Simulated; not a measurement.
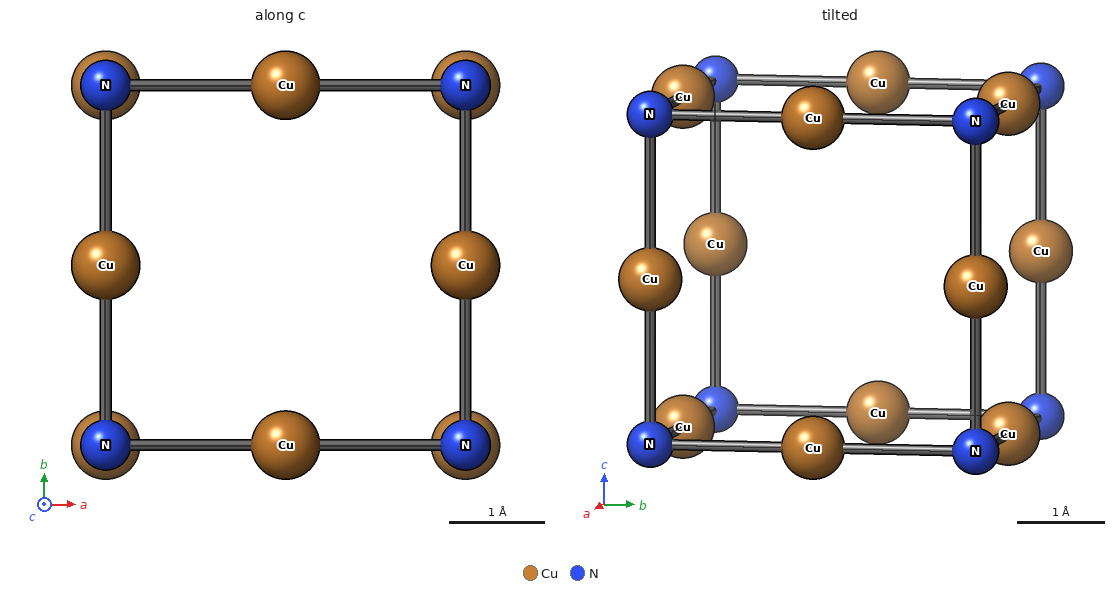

Drawn in the ball-and-stick manner and seen along the c axis and slightly off an axis. The wireframe shows the conventional unit cell.

Cu₃N, space group Pm-3m (No. 221), a = 3.83 Å, b = 3.83 Å, c = 3.83 Å, α = 90.00°, β = 90.00°, γ = 90.00°.

Calculation details: unnamed code, DFT PBE, scalar-relativistic, plane waves, PAW; a basis cut at 420 eV, Brillouin-zone sampling on a 10×10×10 mesh, Gaussian smearing of 0.01 eV, no spin polarisation.

> Is the electronic structure metallic or gapped?

A semiconductor at this level, with a gap of 0.22 eV on the k-mesh (the true edges may lie between mesh points, so the gap can be somewhat smaller).

Provenance: a structure as deposited in the Crystallography Open Database. Atoms and cell were optimised with DFT PBE, scalar-relativistic, plane waves, PAW.

A run of the PBE cell relaxation behind this (4 atoms in its input) took 44 s of wall time on one thread of Arm Neoverse V2. The host was shared with other jobs. The program was a development build.
